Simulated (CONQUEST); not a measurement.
## Ag: 7 runs along one coordinate

System: Ag (Im-3m, 2 atoms in the cell).
Method: Kohn-Sham DFT of a periodic cell, PBE, PseudoDojo NC PBE, no spin polarisation (CONQUEST 1.3).

The 7 runs differ only in the geometry, by an even scaling of the cell at fixed fractional positions. The structure derives from a Materials Project entry.

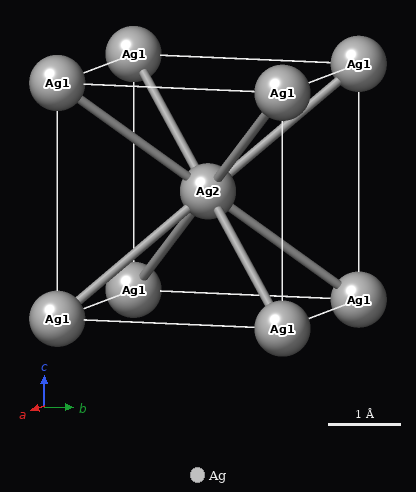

Figure 1. The structure of run 4 (ball-and-stick view of the cell of the calculation, seen slightly off an axis; atoms are numbered from 1 in the order of the input).

### Input of run 4
```
IO.Title Ag
IO.Coordinates coords.dat
IO.FractionalAtomicCoords T
IO.Iprint 2
IO.Iprint_init 1
General.NumberOfSpecies 1
General.PseudopotentialType hamann
AtomMove.TypeOfRun static
AtomMove.FullStress T
Grid.PointsAlongX 32
Grid.PointsAlongY 32
Grid.PointsAlongZ 32
DM.SolutionMethod diagon
Diag.MPMesh T
Diag.GammaCentred T
Diag.MPMeshX 8
Diag.MPMeshY 8
Diag.MPMeshZ 8
Diag.kT 0.00183747
minE.SCTolerance 1e-6
SC.MaxIters 100
IO.AtomChargeOutput T
%block ChemicalSpeciesLabel
1 107.870 Ag
%endblock
```

Command:
```bash
Conquest
```

Lattice vectors (Å) and fractional positions of run 4:
```
   3.311308    0.000000    0.000000
   0.000000    3.311308    0.000000
   0.000000    0.000000    3.311308
Ag  0.000000  0.000000  0.000000
Ag  0.500000  0.500000  0.500000
```

Run 3 has the same physical settings and fractional positions; its lattice vectors (Å) are:
```
   3.289084    0.000000    0.000000
   0.000000    3.289084    0.000000
   0.000000    0.000000    3.289084
```

### Results, with one run withheld

```tsv
run	volume per atom (Å³)	free energy per atom, from the lowest run given (meV)	pressure (GPa)
1	17.065	19.06	5.94
2	17.428	8.22	3.92
3	17.791	?	?
4	18.154	0.00	−0.20
5	18.517	2.40	−1.81
6	18.880	7.67	−2.66
7	19.243	14.94	−3.96
```

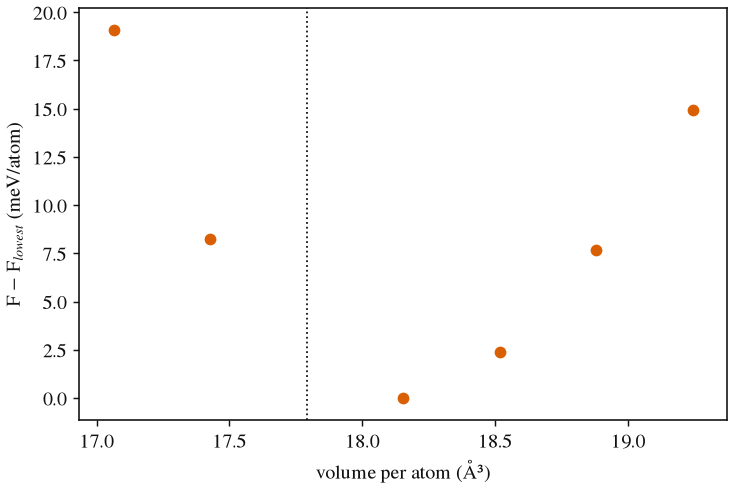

Figure 2. Free energy per atom of the runs given; the dotted line marks run 3.

Estimate the energy of run 3 from the others.

A cubic polynomial in V^(−2/3) (the Birch–Murnaghan form), fitted to the 6 runs given, misses them by at most 0.32 meV per atom. With x = V^(−2/3) − 0.14460 Å⁻², it reads F = 0.36105 − 321.1 x + 4.8938e+05 x² + 6.4486e+06 x³ (meV per atom). At run 3 it gives 1.97 meV per atom, and the run itself gives 1.75. The slope of the fit gives a pressure −dF/dV of 1.64 GPa there, and the run prints 1.79 GPa. The two needn't agree exactly: the fit is approximate, and the printed stress carries an error of its own. The fit has its minimum at 18.125 Å³ per atom, where V d²F/dV² gives 81.8 GPa: the bulk modulus at this level, since symmetry fixes the shape and the positions.

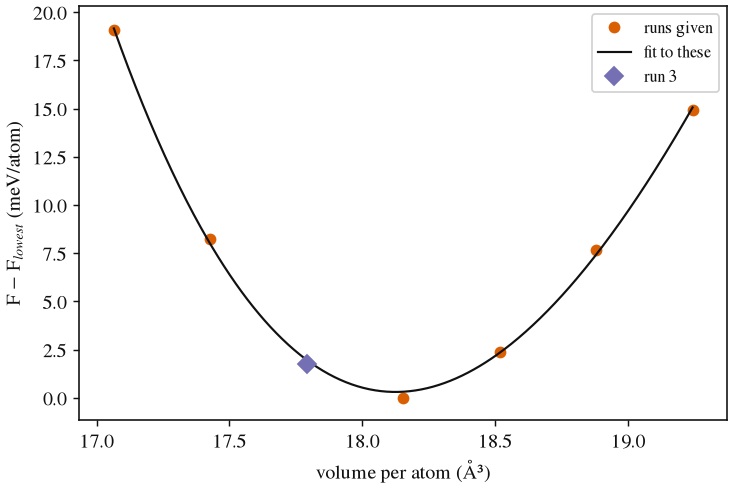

Figure 3. The fit and the withheld run.

### Some lines of the output (run 3)
```
[...]
          DFT Total Energy                 :      -309.990874266600997 Ha
          Free Energy (E-TS)               :      -310.020287928194705 Ha
          DFT Total Energy                 :      -310.018782460324815 Ha
          Free Energy (E-TS)               :      -310.019747744120480 Ha
          DFT Total Energy                 :      -310.019363422118602 Ha
          Free Energy (E-TS)               :      -310.019714229041881 Ha
          DFT Total Energy                 :      -310.019366069255796 Ha
          Free Energy (E-TS)               :      -310.019714084309840 Ha
          DFT Total Energy                 :      -310.019365225013416 Ha
          Free Energy (E-TS)               :      -310.019713889348168 Ha
          DFT Total Energy                 :      -310.019365713348748 Ha
      | Free Energy as E-TS      =      -310.019713889348168 Ha
      |* DFT total energy        =      -310.019365713348748 Ha
    force: Average pressure:      1.79453659 GPa
```

Notes: With a small basis of atomic orbitals these values can differ much from converged plane-wave results.

Time and hardware: 7 timed runs behind this (PBE equation of state) took 47 to 55 s of wall time each (median 50 s), on one thread of Intel Xeon Platinum 8488C (Sapphire Rapids). The hosts were shared with other jobs, which can slow a run.
